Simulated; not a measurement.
# Zr5Si6BiO24 (cell with a defect): what the fields show

```yaml
crystal:
  lattice:
    - [-6.67752, 0.00000, 0.00000]
    - [0.00000, -6.67752, 0.00000]
    - [3.33876, 3.33876, 9.03521]
  atoms:
    - { symbol: Bi, position: [0.66667, 0.66667, 0.33333] }
    - { symbol: Zr, position: [0.00069, 0.00069, 0.00139] }
    - { symbol: Zr, position: [0.33264, 0.33264, 0.66528] }
    - { symbol: Zr, position: [0.75239, 0.25239, 0.50477] }
    - { symbol: Zr, position: [0.08095, 0.58095, 0.16189] }
    - { symbol: Zr, position: [0.41667, 0.91667, 0.83333] }
    - { symbol: Si, position: [0.83616, 0.83616, 0.67231] }
    - { symbol: Si, position: [0.16667, 0.16667, 0.33333] }
    - { symbol: Si, position: [0.49718, 0.49718, 0.99435] }
    - { symbol: Si, position: [0.25103, 0.75103, 0.50205] }
    - { symbol: Si, position: [0.58231, 0.08231, 0.16462] }
    - { symbol: Si, position: [0.91667, 0.41667, 0.83333] }
    - { symbol: O, position: [0.10618, 0.28932, 0.21235] }
    - { symbol: O, position: [0.43814, 0.62306, 0.87628] }
    - { symbol: O, position: [0.77903, 0.96860, 0.55806] }
    - { symbol: O, position: [0.01344, 0.68748, 0.37496] }
    - { symbol: O, position: [0.33970, 0.02323, 0.04647] }
    - { symbol: O, position: [0.67222, 0.35739, 0.71479] }
    - { symbol: O, position: [0.36153, 0.68748, 0.37496] }
    - { symbol: O, position: [0.70677, 0.02323, 0.04647] }
    - { symbol: O, position: [0.04257, 0.35739, 0.71479] }
    - { symbol: O, position: [0.77903, 0.58946, 0.55806] }
    - { symbol: O, position: [0.10618, 0.92303, 0.21235] }
    - { symbol: O, position: [0.43814, 0.25322, 0.87628] }
    - { symbol: O, position: [0.41030, 0.22716, 0.45431] }
    - { symbol: O, position: [0.74387, 0.55431, 0.10861] }
    - { symbol: O, position: [0.08011, 0.89519, 0.79038] }
    - { symbol: O, position: [0.31010, 0.62656, 0.62020] }
    - { symbol: O, position: [0.64585, 0.97180, 0.29170] }
    - { symbol: O, position: [0.97594, 0.29077, 0.95188] }
    - { symbol: O, position: [0.31010, 0.99363, 0.62020] }
    - { symbol: O, position: [0.64585, 0.31990, 0.29170] }
    - { symbol: O, position: [0.97594, 0.66111, 0.95188] }
    - { symbol: O, position: [0.71027, 0.89519, 0.79038] }
    - { symbol: O, position: [0.04401, 0.22716, 0.45431] }
    - { symbol: O, position: [0.36474, 0.55431, 0.10861] }
```

Spin-polarised.

The calculation used an electronic-structure code, DFT PBE, scalar-relativistic, plane waves, PAW.

Core electrons are frozen (PAW), and the valence fields are smoothed inside the atomic spheres.

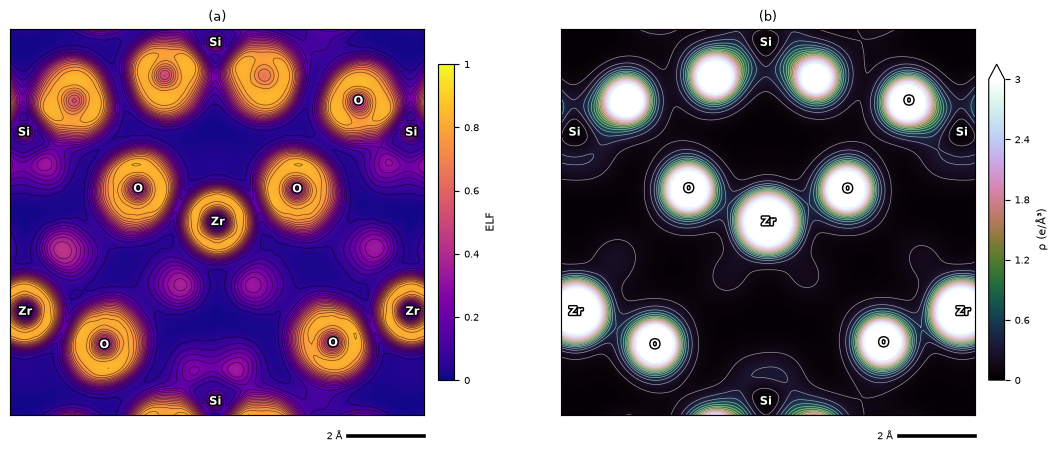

Figure 1. (a) electron localisation function; (b) valence charge density (pseudo) on the (110) plane of the calculation cell.

**Interpret the plot.**

The section cuts through Zr, Si and O sites. Atoms just off the plane (O, 0.3 Å away) can leave unmarked features too. Si–O (1.63 Å): ρ at the midpoint is about 1.2 e/Å³; the ELF peaks at about 0.85 between the atoms. Zr–O (2.26 Å): ρ is about 0.46 e/Å³ halfway; the ELF peaks at about 0.85 in the valence shell of O, 0.7 Å from its nucleus, and drops to about 0.15 between the two atoms (no shared electron pair shows on this line). Between the atoms the lowest density in this plane is 0.02 e/Å³. The features right at Zr lie inside the PAW spheres, where the map follows smoothed inner orbitals and isn't to be read closely.

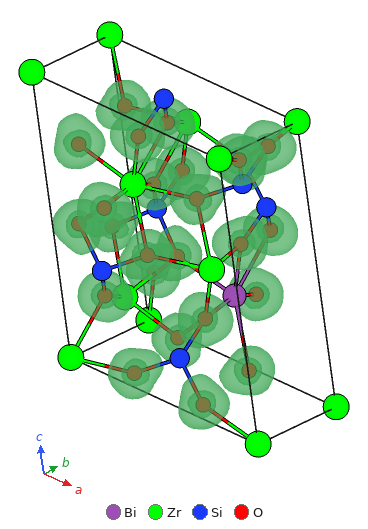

Figure 2. Isosurface of the ELF at 0.75 (green), seen slightly off an axis. Only the valence region is drawn (cores and ρ < 0.01 e/Å³ removed). Sticks mark near contacts.

**Identify the bonds, lone pairs and shells in this picture.**

The surface consists of 24 regions on O in which the atom's valence shell and bonds are merged, counted in one cell of 36 atoms. Any copies at cell faces, edges or corners count once.


 Zr–O (2.13 Å): the ELF peaks at about 0.85 in the valence shell of O, 0.6 Å from its nucleus, and drops to about 0.20 between the two atoms; no shared electron pair shows on this line.

**Does the calculation make it a metal, or give it a gap?**

It has no gap at the Fermi level in this calculation.

Time and hardware: the PBE relaxation behind this (36 atoms in its input) needed 42 s of wall time on 8 threads of Arm Neoverse V2, with a peak memory of 2.2 GiB. Command: `dft run input.yaml --threads 8 --pin off --max-ram 16384MiB --backend cpu --events-out ev --progress --plain --runs-dir out`. The host was shared, and the program was a development build.
